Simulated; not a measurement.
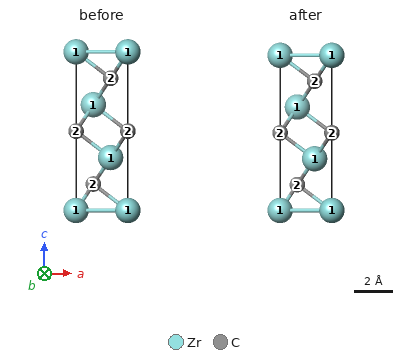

The structure of a crystal of ZrC (set up in R-3m) before (left) and after (right) a relaxation, at one scale.

The picture is a ball-and-stick view of the conventional cell (3 times the calculation's cell), seen along the b axis. Lengths and directions refer to the drawn axes.

Case: film's bulk on the substrate's plane, third vector and atoms relaxed.

Computed with DFT PBEsol, scalar-relativistic, plane waves, PAW.

Input file:
```yaml
crystal:
  lattice:
    - [3.1830776023, 0.0, 0.0]
    - [-1.5915388012, 2.7566260658, 0.0]
    - [1.5915388012, 0.9188753553, 2.8165077664]
  atoms:
    - { symbol: Zr, position: [0.0, 0.0, 0.0] }
    - { symbol: C, position: [0.0, 0.5, 0.5] }
basis:
  ecutwfc: 420
kpoints:
  mp_grid: { grid: [12, 12, 12] }
hamiltonian:
  xc: pbesol
scf:
  occupations: { method: gaussian, width: 0.1 }
output:
  forces: true
  stress: true
  eigenvalues: true
relax:
  adjacent_minimum: "off"
  f_tol: 0.01
  max_steps: 50
  cell: { fix: [a, b, gamma], stress_tol: 0.1 }
```

Run as
```bash
dft run input.yaml --threads 2 --pin off --max-ram 5120MiB --backend cpu --events-out ev --progress --plain --runs-dir out
```

Describe what moved and what it gained.

Answer. After 2 accepted moves (4 points after the start) the energy has fallen by 19.4 meV per cell of the calculation. All forces vanish by symmetry, so only the cell relaxes. Pressure: 7.26 GPa at the start and 13.42 GPa at the end. The line search rejected the trial step at point 1 of the run, counted from 0. At 1 point the geometry stayed and the basis and grid were re-selected for the new cell (energy shift of 0.6 meV per cell of the calculation at most each time). No atom moves by more than 0.005 Å relative to the cell. The volume changes by −2.2 %, with a = b unchanged at 3.183 Å, c 8.450 → 8.264 Å (−2.2 %). Some distances before and after: Zr1–Zr1 3.363 → 3.311 Å, Zr1–C2 2.315 → 2.297 Å. The space group stays R-3m (No. 166). The run took 4.5 s on 2 threads of AMD EPYC 9R45 96-Core Processor (Zen 5), with other jobs on the host, peak memory 0.44 GiB.
